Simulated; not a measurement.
**MoC: a listed cell, distorted in several ways**

Aim: see how energy, forces, stress and gap of MoC answer to moves of single atoms, random distortions, swapped elements. Nothing is relaxed unless a step says so.

Program: an electronic-structure code. Level of theory: DFT PBE, scalar-relativistic, plane waves, PAW. These are calculated values, not measurements.

## (1) The structure to begin with

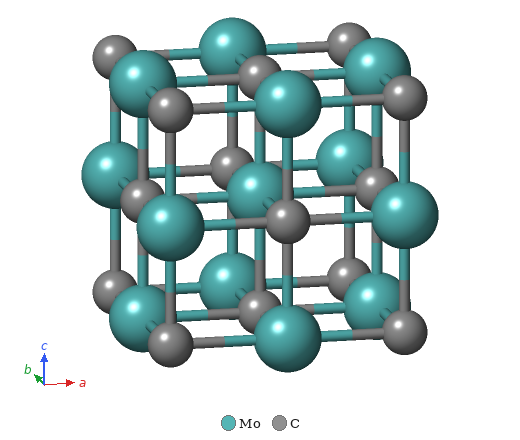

The starting structure, seen slightly off an axis (molybdenum teal, carbon grey). Atoms on the faces are drawn again on the opposite ones. The cell drawn here is the conventional one.

As a file:

```cif
data_structure
_symmetry_space_group_name_H-M 'P 1'
_symmetry_Int_Tables_number 1
_cell_length_a 3.0993
_cell_length_b 3.0993
_cell_length_c 3.0993
_cell_angle_alpha 60.000
_cell_angle_beta 60.000
_cell_angle_gamma 60.000
_cell_volume 21.05
loop_
_atom_site_label
_atom_site_type_symbol
_atom_site_fract_x
_atom_site_fract_y
_atom_site_fract_z
_atom_site_occupancy
Mo1 Mo 0.50000 0.50000 0.50000 1
C1 C 0.00000 0.00000 0.00000 1
```

The structure comes from the Materials Project (structure only).

## (2) Substitution of an element, cell strained: Mo → Nb, first probe

The change: Nb takes all sites of Mo, and lengths are scaled by 1.026 as a first guess of the size; strain xx, yy, zz, yz, xz, xy = +3.4, +3.4, +3.4, +0.0, +0.0, +0.0 %.

input.yaml

```yaml
crystal:
  lattice:
    - [0.0, 2.3260478135, 2.3260478135]
    - [2.3260478135, 0.0, 2.3260478135]
    - [2.3260478135, 2.3260478135, 0.0]
  atoms:
    - { symbol: Nb, position: [0.5, 0.5, 0.5] }
    - { symbol: C, position: [0.0, 0.0, 0.0] }
basis:
  ecutwfc: 420
kpoints:
  mp_grid: { grid: [6, 6, 6] }
hamiltonian:
  xc: pbe
scf:
  occupations: { method: gaussian, width: 0.1 }
output:
  forces: true
  stress: true
  eigenvalues: true
```

On the command line:

```
> dft run input.yaml --threads 1 --pin off --max-ram 1331MiB --backend cpu --events-out ev --progress --plain --runs-dir out
```

The log of the run (excerpt; [...] marks lines left out):

```text
[...]
SCF converged after 6 iterations
Free energy (F): -4804.098637 eV
[...]
E sigma→0 (E₀):  -4804.095483 eV
Entropy (-TS):   -0.006308 eV (-3.154 meV/atom)
Fermi energy:    16.371563 eV
[...]
--- Forces (eV/Å), atoms counted from 1 ---
  atom   1  Nb     0.00000000    -0.00000000    -0.00000000
  atom   2  C     -0.00000000     0.00000000     0.00000000
[...]
--- Stress (GPa, compression-positive) ---
      -26.273262       0.000000       0.000000
        0.000000     -26.273262      -0.000000
       -0.000000       0.000000     -26.273262
  P = ⅓ Tr σ = -26.2733 GPa (-262.733 kbar)
--- Band table (eV; the first three rows and the last of 16) ---
  k-point 0: bands = ["-39.5304", "-15.3195", "-15.3195", "-15.3195", "3.5970", "15.2848", "15.2848", "15.2848", "16.2417", "16.2417", "16.2417", "16.6610", "16.6610"]
[...]
```

It took 2 s on 1 thread of an x86-64 CPU, shared host; peak memory 0.29 GiB.

## (3) Substitution of an element, cell strained: Mo → Nb

input.yaml: that of step 2 with these lines changed.

```diff
@@ -11,3 +11,3 @@
 kpoints:
-  mp_grid: { grid: [6, 6, 6] }
+  mp_grid: { grid: [16, 16, 16] }
 hamiltonian:
```

On the command line:

```
> dft run input.yaml --threads 1 --pin off --max-ram 1331MiB --backend cpu --events-out ev --progress --plain --runs-dir out
```

The log of the run (excerpt; [...] marks lines left out):

```text
Warning: RAYON_NUM_THREADS=1 ignored (pool sized by the plan → 1); use --threads N
[...]
Pseudopotentials: kind: paw
Pseudopotential: Nb, paw, valence charge 13, recommended cutoff 420 eV (normal), Nb.paw
Pseudopotential: C, paw, valence charge 4, recommended cutoff 420 eV (normal), C.paw
Functional definition: PBE
[...]
Crystal: 2 atoms, lattice volume = 25.170 Å³
Basis set: ecut = 420 eV, 531 PW (Γ), exchange–correlation on 48×48×48 points (8 copies of the dense FFT grid, shifted against one another)
Bands: 13, of which v1, the nominal top of the filled ones, is band 9 counted from 1 (8 counted from 0)
Symmetry: 48 space group operations
Space group: Fm-3m (ITA 225), of the structure as read, at distance tolerance 2.9e-5 Å
k-points: 145 of 4096
[...]
SCF iter   1: F=—  HF=-4804.085704 eV  |F-HF|=—  |Δ(HF+E_count)|=         —  Δρ=5.66e-3  dr2=1.15e-2  ethr=1.77e-3  ⟨swp⟩=5.1  Hψ=9529  notcnv=0
[...]
SCF iter   6: F=-4804.083191 eV  HF=-4804.083191 eV  |F-HF|=4.48e-10  |Δ(HF+E_count)|=   1.08e-8  Δρ=1.79e-6  dr2=7.64e-10  ethr=3.03e-10  ⟨swp⟩=3.0  Hψ=7061  notcnv=0
[...]
SCF converged after 6 iterations
Free energy (F): -4804.083191 eV
[...]
E sigma→0 (E₀):  -4804.081062 eV
Entropy (-TS):   -0.004257 eV (-2.129 meV/atom)
Fermi energy:    16.373268 eV
[...]
--- Forces (eV/Å), atoms counted from 1 ---
  atom   1  Nb     0.00000000     0.00000000    -0.00000000
  atom   2  C     -0.00000000     0.00000000     0.00000000
[...]
--- Stress (GPa, compression-positive) ---
      -26.082567       0.000000       0.000000
        0.000000     -26.082567      -0.000000
       -0.000000       0.000000     -26.082567
  P = ⅓ Tr σ = -26.0826 GPa (-260.826 kbar)
--- Band table (eV; the first three rows and the last of 145) ---
  k-point 0: bands = ["-39.5589", "-15.3456", "-15.3456", "-15.3456", "3.6094", "15.2719", "15.2719", "15.2719", "16.2620", "16.2620", "16.2620", "16.6460", "16.6460"]
[...]
```

It took 7 s on 1 thread of an x86-64 CPU, shared host; peak memory 0.35 GiB.

## (4) Changing settings: occupations.method tetrahedron, width left out

input.yaml: that of step 3 with these lines changed.

```diff
@@ -15,6 +15,6 @@
 scf:
-  occupations: { method: gaussian, width: 0.1 }
+  occupations: { method: tetrahedron }
 output:
   forces: true
+  eigenvalues: true
   stress: true
-  eigenvalues: true
```

On the command line:

```
> dft run input.yaml --threads 1 --pin off --max-ram 1331MiB --backend cpu --events-out ev --progress --plain --runs-dir out
```

The log of the run (excerpt; [...] marks lines left out):

```text
Warning: output.forces, output.stress, relax.cell or npt_langevin: where a Kohn–Sham band that disperses or a degenerate level is filled in part under the method tetrahedron, the forces or the stress that this run publishes need not agree with its energy (scf.occupations.method in the [...]
Warning: RAYON_NUM_THREADS=1 ignored (pool sized by the plan → 1); use --threads N
[...]
[... 4 set-up lines as earlier in the session ...]
[...]
Crystal: 2 atoms, lattice volume = 25.170 Å³
Basis set: ecut = 420 eV, 531 PW (Γ), exchange–correlation on 48×48×48 points (8 copies of the dense FFT grid, shifted against one another)
Bands: 13, of which v1, the nominal top of the filled ones, is band 9 counted from 1 (8 counted from 0)
[... 2 set-up lines as earlier in the session ...]
k-points: 145 of 4096
[...]
SCF iter   5: F=-4804.080182 eV  HF=-4804.080182 eV  |F-HF|=2.29e-9  |Δ(HF+E_count)|=   1.69e-6  Δρ=8.08e-6  dr2=8.07e-9  ethr=5.88e-10  ⟨swp⟩=4.7  Hψ=6688  notcnv=0
[...]
SCF converged after 5 iterations
Stability not checked: this state was not tested for a lower state beside it, because cold or Methfessel-Paxton smearing, or corrected tetrahedra, fill the levels in a way that the test cannot read (fill_not_monotonic; see scf.lower_state_search)
Free energy (F): -4804.080182 eV
[...]
E sigma→0 (E₀):  -4804.080182 eV
Entropy (-TS):   -0.000021 eV (-0.011 meV/atom)
Fermi energy:    16.413994 eV
[...]
--- Forces (eV/Å), atoms counted from 1 ---
  atom   1  Nb     0.00000000    -0.00000000    -0.00000000
  atom   2  C     -0.00000000     0.00000000    -0.00000000
[...]
--- Stress (GPa, compression-positive) ---
      -26.095124       0.000000      -0.000000
        0.000000     -26.095124       0.000000
       -0.000000       0.000000     -26.095124
  P = ⅓ Tr σ = -26.0951 GPa (-260.951 kbar)
--- Band table (eV; the first three rows and the last of 145) ---
  k-point 0: bands = ["-39.5543", "-15.3415", "-15.3415", "-15.3415", "3.6076", "15.2739", "15.2739", "15.2739", "16.2590", "16.2590", "16.2590", "16.6484", "16.6484"]
[...]
```

Wall time 5.7 s (1 thread of an x86-64 CPU, shared host); peak memory 0.35 GiB.

```
    run     ending        energy change  pressure (GPa)  gap (eV)  force (eV/Å)  cycles   time
 step 3  converged                    0           -26.1      0.00          0.00       6    7 s
variant  converged  +0.4 meV/atom (σ→0)           -26.1      0.00          0.00       5  5.7 s
```

Changing the smearing leaves the energy as it was (+0.4 meV/atom). Cost: 5 SCF cycles against 6.

## (5) A single atom displaced

What differs from the listed cell: atom 2 (C) moved by 0.22 Å.

input.yaml

```yaml
crystal:
  lattice:
    - [0.0, 2.191565, 2.191565]
    - [2.191565, 0.0, 2.191565]
    - [2.191565, 2.191565, 0.0]
  atoms:
    - { symbol: Mo, position: [0.5, 0.5, 0.5] }
    - { symbol: C, position: [0.0762696977, 0.0075790588, -0.0659072398] }
basis:
  ecutwfc: 420
kpoints:
  mp_grid: { grid: [14, 14, 14] }
hamiltonian:
  xc: pbe
scf:
  occupations: { method: gaussian, width: 0.1 }
output:
  forces: true
  stress: true
  eigenvalues: true
```

On the command line:

```
> dft run input.yaml --threads 1 --pin off --max-ram 1331MiB --backend cpu --events-out ev --progress --plain --runs-dir out
```

The log of the run (excerpt; [...] marks lines left out):

```text
Warning: RAYON_NUM_THREADS=1 ignored (pool sized by the plan → 1); use --threads N
[...]
[... 1 set-up line as earlier in the session ...]
Pseudopotential: Mo, paw, valence charge 14, recommended cutoff 420 eV (normal), Mo.paw
[... 2 set-up lines as earlier in the session ...]
[...]
Crystal: 2 atoms, lattice volume = 21.052 Å³
Basis set: ecut = 420 eV, 411 PW (Γ), exchange–correlation on 48×48×48 points (8 copies of the dense FFT grid, shifted against one another)
Bands: 13, of which v1, the nominal top of the filled ones, is band 9 counted from 1 (8 counted from 0)
Symmetry: 1 space group operations
Space group: P1 (ITA 1), of the structure as read, at distance tolerance 2.8e-5 Å
k-points: 1376 of 2744 (time reversal used)
[...]
SCF iter   1: F=—  HF=-5206.473570 eV  |F-HF|=—  |Δ(HF+E_count)|=         —  Δρ=4.79e-3  dr2=2.81e-3  ethr=1.77e-3  ⟨swp⟩=5.1  Hψ=91371  notcnv=0
[...]
SCF iter   6: F=-5206.473922 eV  HF=-5206.473922 eV  |F-HF|=5.58e-9  |Δ(HF+E_count)|=   1.28e-8  Δρ=7.51e-6  dr2=7.90e-9  ethr=5.56e-10  ⟨swp⟩=4.2  Hψ=57787  notcnv=0
[...]
SCF converged after 6 iterations
Free energy (F): -5206.473922 eV
[...]
E sigma→0 (E₀):  -5206.470456 eV
Entropy (-TS):   -0.006932 eV (-3.466 meV/atom)
Fermi energy:    19.976748 eV
[...]
--- Forces (eV/Å), atoms counted from 1 ---
  atom   1  Mo    -0.79276352     0.11312573     1.21817519
  atom   2  C      0.79271903    -0.11312105    -1.21808721
[...]
--- Stress (GPa, compression-positive) ---
        2.745990       0.391672       2.417272
        0.391672      -2.614993      -0.588479
        2.417272      -0.588479       9.771730
  P = ⅓ Tr σ = 3.3009 GPa (33.009 kbar)
--- Band table (eV; the first three rows and the last of 1376) ---
  k-point 0: bands = ["-42.0268", "-15.8745", "-15.8433", "-15.8188", "5.8147", "16.7085", "16.8701", "17.4004", "17.6438", "18.7610", "20.4810", "20.9903", "21.4673"]
[...]
```

It took 68 s on 1 thread of an x86-64 CPU, shared host; peak memory 0.75 GiB.

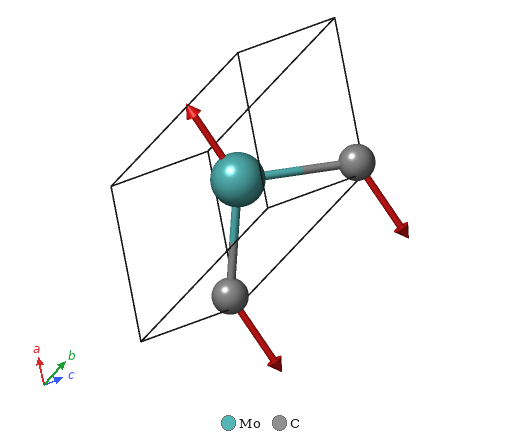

The distorted cell with the forces as red arrows; the longest stands for 1.46 eV/Å.

## (6) One atom moved

What differs from the listed cell: atom 2 (C) moved by 0.37 Å.

input.yaml: that of step 5 with these lines changed.

```diff
@@ -7,3 +7,3 @@
     - { symbol: Mo, position: [0.5, 0.5, 0.5] }
-    - { symbol: C, position: [0.0762696977, 0.0075790588, -0.0659072398] }
+    - { symbol: C, position: [0.0460401585, -0.1480129497, 0.0458987071] }
 basis:
```

On the command line:

```
> dft run input.yaml --threads 1 --pin off --max-ram 1331MiB --backend cpu --events-out ev --progress --plain --runs-dir out
```

The log of the run (excerpt; [...] marks lines left out):

```text
Warning: RAYON_NUM_THREADS=1 ignored (pool sized by the plan → 1); use --threads N
[...]
[... 4 set-up lines as earlier in the session ...]
[...]
Crystal: 2 atoms, lattice volume = 21.052 Å³
Basis set: ecut = 420 eV, 411 PW (Γ), exchange–correlation on 48×48×48 points (8 copies of the dense FFT grid, shifted against one another)
Bands: 13, of which v1, the nominal top of the filled ones, is band 9 counted from 1 (8 counted from 0)
[... 2 set-up lines as earlier in the session ...]
k-points: 1376 of 2744 (time reversal used)
[...]
SCF iter   1: F=—  HF=-5206.190510 eV  |F-HF|=—  |Δ(HF+E_count)|=         —  Δρ=5.89e-3  dr2=4.24e-3  ethr=1.77e-3  ⟨swp⟩=5.1  Hψ=92008  notcnv=0
[...]
SCF iter   6: F=-5206.190531 eV  HF=-5206.190531 eV  |F-HF|=1.04e-8  |Δ(HF+E_count)|=   4.47e-8  Δρ=1.01e-5  dr2=1.42e-8  ethr=5.56e-10  ⟨swp⟩=4.7  Hψ=68168  notcnv=0
[...]
SCF converged after 6 iterations
Free energy (F): -5206.190531 eV
[...]
E sigma→0 (E₀):  -5206.188173 eV
Entropy (-TS):   -0.004716 eV (-2.358 meV/atom)
Fermi energy:    19.881980 eV
[...]
--- Forces (eV/Å), atoms counted from 1 ---
  atom   1  Mo    -1.54945458     1.31644843    -1.54584416
  atom   2  C      1.54939157    -1.31640414     1.54578006
[...]
--- Stress (GPa, compression-positive) ---
       15.105199       4.843918      -5.546376
        4.843917      11.789905       4.835314
       -5.546376       4.835315      15.052365
  P = ⅓ Tr σ = 13.9825 GPa (139.825 kbar)
--- Band table (eV; the first three rows and the last of 1376) ---
  k-point 0: bands = ["-41.9650", "-15.8326", "-15.8203", "-15.7755", "5.8592", "16.0093", "16.1356", "16.1791", "18.1017", "18.2418", "22.0071", "22.4788", "22.5663"]
[...]
```

It took 67 s on 1 thread of an x86-64 CPU, shared host; peak memory 0.75 GiB.

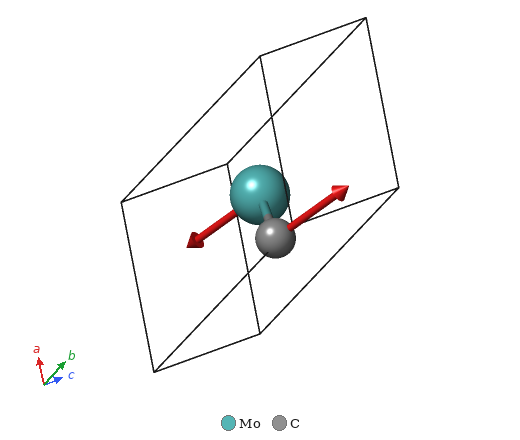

The distorted cell with the forces as red arrows; the longest stands for 2.55 eV/Å.

## (7) One element swapped, cell strained: Mo → Nb, first probe

What differs from the listed cell: Nb takes all sites of Mo, and lengths are scaled by 1.026 as a first guess of the size; strain xx, yy, zz, yz, xz, xy = -1.0, -1.0, -1.0, +0.0, +0.0, +0.0 %.

input.yaml

```yaml
crystal:
  lattice:
    - [0.0, 2.2252369669, 2.2252369669]
    - [2.2252369669, 0.0, 2.2252369669]
    - [2.2252369669, 2.2252369669, 0.0]
  atoms:
    - { symbol: Nb, position: [0.5, 0.5, 0.5] }
    - { symbol: C, position: [0.0, 0.0, 0.0] }
basis:
  ecutwfc: 420
kpoints:
  mp_grid: { grid: [8, 8, 8] }
hamiltonian:
  xc: pbe
scf:
  occupations: { method: gaussian, width: 0.1 }
output:
  forces: true
  stress: true
  eigenvalues: true
```

On the command line:

```
> dft run input.yaml --threads 1 --pin off --max-ram 1331MiB --backend cpu --events-out ev --progress --plain --runs-dir out
```

The log of the run (excerpt; [...] marks lines left out):

```text
[...]
SCF converged after 6 iterations
Free energy (F): -4804.299222 eV
[...]
E sigma→0 (E₀):  -4804.297049 eV
Entropy (-TS):   -0.004346 eV (-2.173 meV/atom)
Fermi energy:    19.216504 eV
[...]
--- Forces (eV/Å), atoms counted from 1 ---
  atom   1  Nb     0.00000000    -0.00000000     0.00000000
  atom   2  C     -0.00000000    -0.00000000     0.00000000
[...]
--- Stress (GPa, compression-positive) ---
        7.350596      -0.000000       0.000000
       -0.000000       7.350596       0.000000
        0.000000       0.000000       7.350596
  P = ⅓ Tr σ = 7.3506 GPa (73.506 kbar)
--- Band table (eV; the first three rows and the last of 29) ---
  k-point 0: bands = ["-36.6470", "-12.3582", "-12.3582", "-12.3582", "5.5631", "17.7333", "17.7333", "17.7333", "18.8291", "18.8291", "18.8291", "19.4303", "19.4303", "26.8400", "29.0156", "41.4838", "41.4838"]
[...]
```

Run time: 2.6 s. Hardware: 1 thread of an x86-64 CPU, shared host; peak memory 0.3 GiB.

## (8) Substitution of an element, cell strained: Mo → Nb

input.yaml: that of step 7 with these lines changed.

```diff
@@ -11,3 +11,3 @@
 kpoints:
-  mp_grid: { grid: [8, 8, 8] }
+  mp_grid: { grid: [16, 16, 16] }
 hamiltonian:
@@ -20 +20,2 @@
   eigenvalues: true
+  populations: true
```

On the command line:

```
> dft run input.yaml --threads 1 --pin off --max-ram 1331MiB --backend cpu --events-out ev --progress --plain --runs-dir out
```

The log of the run (excerpt; [...] marks lines left out):

```text
Warning: RAYON_NUM_THREADS=1 ignored (pool sized by the plan → 1); use --threads N
[...]
[... 4 set-up lines as earlier in the session ...]
[...]
Crystal: 2 atoms, lattice volume = 22.037 Å³
Basis set: ecut = 420 eV, 411 PW (Γ), exchange–correlation on 48×48×48 points (8 copies of the dense FFT grid, shifted against one another)
Bands: 13, of which v1, the nominal top of the filled ones, is band 9 counted from 1 (8 counted from 0)
[... 1 set-up line as earlier in the session ...]
Space group: Fm-3m (ITA 225), of the structure as read, at distance tolerance 2.8e-5 Å
k-points: 145 of 4096
[...]
SCF iter   1: F=—  HF=-4804.307265 eV  |F-HF|=—  |Δ(HF+E_count)|=         —  Δρ=4.32e-3  dr2=5.26e-3  ethr=1.77e-3  ⟨swp⟩=5.0  Hψ=9613  notcnv=0
[...]
SCF converged after 6 iterations
Free energy (F): -4804.306097 eV
[...]
E sigma→0 (E₀):  -4804.304302 eV
Entropy (-TS):   -0.003590 eV (-1.795 meV/atom)
Fermi energy:    19.048049 eV
[...]
--- Forces (eV/Å), atoms counted from 1 ---
  atom   1  Nb     0.00000000    -0.00000000    -0.00000000
  atom   2  C     -0.00000000    -0.00000000    -0.00000000
[...]
--- Stress (GPa, compression-positive) ---
        7.323880      -0.000000       0.000000
       -0.000000       7.323880       0.000000
        0.000000      -0.000000       7.323880
  P = ⅓ Tr σ = 7.3239 GPa (73.239 kbar)
--- Band table (eV; the first three rows and the last of 145) ---
  k-point 0: bands = ["-36.6460", "-12.3573", "-12.3573", "-12.3573", "5.5640", "17.7337", "17.7337", "17.7337", "18.8304", "18.8304", "18.8304", "19.4310", "19.4310"]
[...]
--- Löwdin populations: 2 sites ---
  site symbol       q [e]
     0     Nb     12.3128
     1      C      4.6407
  spilling = 0.002732 (of n_electrons = 17.000000)
```

Wall time 7.3 s (1 thread of an x86-64 CPU, shared host); peak memory 0.33 GiB.

Site by site:

```
atom  Löwdin electrons
 Nb1             12.31
  C2              4.64
```

## (9) A random distortion, cell strained

The change: strain xx, yy, zz, yz, xz, xy = -3.2, -1.1, -4.0, -0.1, +2.0, -0.3 %; atoms moved by 0.03 Å root mean square, at most 0.03 Å.

input.yaml

```yaml
crystal:
  lattice:
    - [0.0370155329, 2.1650470635, 2.1006588838]
    - [2.1654196296, -0.0093798982, 2.1470543148]
    - [2.1147725624, 2.1607954274, 0.041267169]
  atoms:
    - { symbol: Mo, position: [0.5059249897, 0.506431477, 0.4896626383] }
    - { symbol: C, position: [-0.0059249897, -0.006431477, 0.0103373617] }
basis:
  ecutwfc: 420
kpoints:
  mp_grid: { grid: [16, 14, 16] }
hamiltonian:
  xc: pbe
scf:
  occupations: { method: gaussian, width: 0.1 }
output:
  forces: true
  stress: true
  eigenvalues: true
```

On the command line:

```
> dft run input.yaml --threads 1 --pin off --max-ram 1331MiB --backend cpu --events-out ev --progress --plain --runs-dir out
```

The log of the run (excerpt; [...] marks lines left out):

```text
Warning: RAYON_NUM_THREADS=1 ignored (pool sized by the plan → 1); use --threads N
[...]
[... 4 set-up lines as earlier in the session ...]
[...]
Crystal: 2 atoms, lattice volume = 19.336 Å³
Basis set: ecut = 420 eV, 363 PW (Γ), exchange–correlation on 48×48×48 points (8 copies of the dense FFT grid, shifted against one another)
Bands: 13, of which v1, the nominal top of the filled ones, is band 9 counted from 1 (8 counted from 0)
[... 1 set-up line as earlier in the session ...]
Space group: P1 (ITA 1), of the structure as read, at distance tolerance 2.7e-5 Å
k-points: 1796 of 3584 (time reversal used)
[...]
SCF iter   1: F=—  HF=-5206.450526 eV  |F-HF|=—  |Δ(HF+E_count)|=         —  Δρ=4.60e-3  dr2=3.35e-3  ethr=1.77e-3  ⟨swp⟩=5.0  Hψ=279710  notcnv=0  defer=384
[...]
SCF iter   6: F=-5206.450388 eV  HF=-5206.450388 eV  |F-HF|=5.58e-9  |Δ(HF+E_count)|=   1.64e-8  Δρ=7.66e-6  dr2=8.58e-9  ethr=5.56e-10  ⟨swp⟩=7.2  Hψ=122795  notcnv=0
[...]
SCF converged after 6 iterations
Free energy (F): -5206.450388 eV
[...]
E sigma→0 (E₀):  -5206.447505 eV
Entropy (-TS):   -0.005765 eV (-2.882 meV/atom)
Fermi energy:    22.097012 eV
[...]
--- Forces (eV/Å), atoms counted from 1 ---
  atom   1  Mo     0.12503596     0.12698888    -0.57022711
  atom   2  C     -0.12503291    -0.12697663     0.57016068
[...]
--- Stress (GPa, compression-positive) ---
       32.594049       0.499994      -5.546004
        0.499994      17.507102       0.113236
       -5.546004       0.113236      40.822569
  P = ⅓ Tr σ = 30.3079 GPa (303.079 kbar)
--- Band table (eV; the first three rows and the last of 1796) ---
  k-point 0: bands = ["-40.0338", "-13.8242", "-13.7672", "-13.7350", "7.2448", "19.0224", "19.1562", "19.6969", "20.6536", "20.8497", "21.4765", "21.6106", "21.9873", "31.0400", "32.3828", "44.6524", "45.2448"]
[...]
```

Run time: 2 min. Hardware: 1 thread of an x86-64 CPU, shared host; peak memory 0.96 GiB.

## (10) Results

```
step                                                case  energy (meV/atom)  pressure (GPa)  largest force (eV/Å)  gap on the mesh (eV)
   3  substitution of an element, cell strained: Mo → Nb                n/a           -26.1                  0.00                  0.00
   5                             a single atom displaced               +0.0             3.3                  1.46                  0.00
   6                                      one atom moved             +141.1            14.0                  2.55                  0.00
   8  substitution of an element, cell strained: Mo → Nb                n/a             7.3                  0.00                  0.00
   9                  a random distortion, cell strained             +11.5*            30.3                  0.60                  0.00
```

Energies are counted from step 5, with the smearing taken to zero; a star marks another k mesh, which can shift energies by itself, so starred rows don't rank against the others. Other atoms or functionals have another zero of energy (n/a). A gap of 0.00 means none on the mesh at this level.

**Reading.** Among the distorted cells of the listed formula and level the largest force, 2.55 eV/Å, comes in step 6, shared by 2 atoms. The distorted cells of the listed formula and level show no gap on the mesh.
